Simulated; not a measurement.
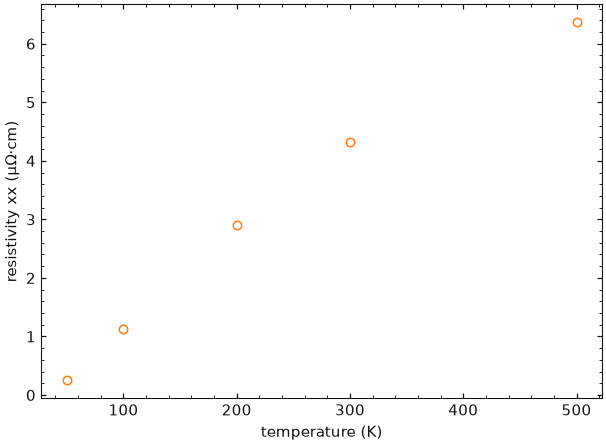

The plot gives the computed resistivity xx against temperature.

How it was computed, with an electronic-structure code: plane-wave density functional theory, PAW datasets, Methfessel-Paxton smearing 0.2 eV: resistivity and Hall coefficient from the Boltzmann equation with scattering by harmonic phonons alone, displaced supercell. Level: PBEsol, no spin polarisation.

For which of these solids was it computed?
A. ZrB, Fm-3m (No. 225), 14.4 Å³/atom
B. Si₂Mo, I4/mmm (No. 139), 13.3 Å³/atom
C. CuPd, Pm-3m (No. 221), 13.0 Å³/atom

C, CuPd: resistivity xx from 0.248 μΩ·cm to 6.364 μΩ·cm. The others give: ZrB, resistivity xx from 0.1 μΩ·cm to 18.0 μΩ·cm; Si₂Mo, resistivity xx from 0.2 μΩ·cm to 29.5 μΩ·cm.

For CuPd, limits of the calculation: not converged in the fine mesh; small supercell, couplings not converged in it.

For Si₂Mo, limits of the calculation: not converged in the fine mesh; small supercell, couplings not converged in it.

For ZrB, limits of the calculation: not converged in the fine mesh; small supercell, couplings not converged in it.

Cost: 3 timed runs behind this (PBEsol phonon) took 28 s to 4.6 min of wall time each, on 8 threads of Intel Xeon 6975P-C (Granite Rapids) or Intel Xeon at 2.5 GHz (Skylake/Cascade Lake). The hosts were shared, and the program was a development build.
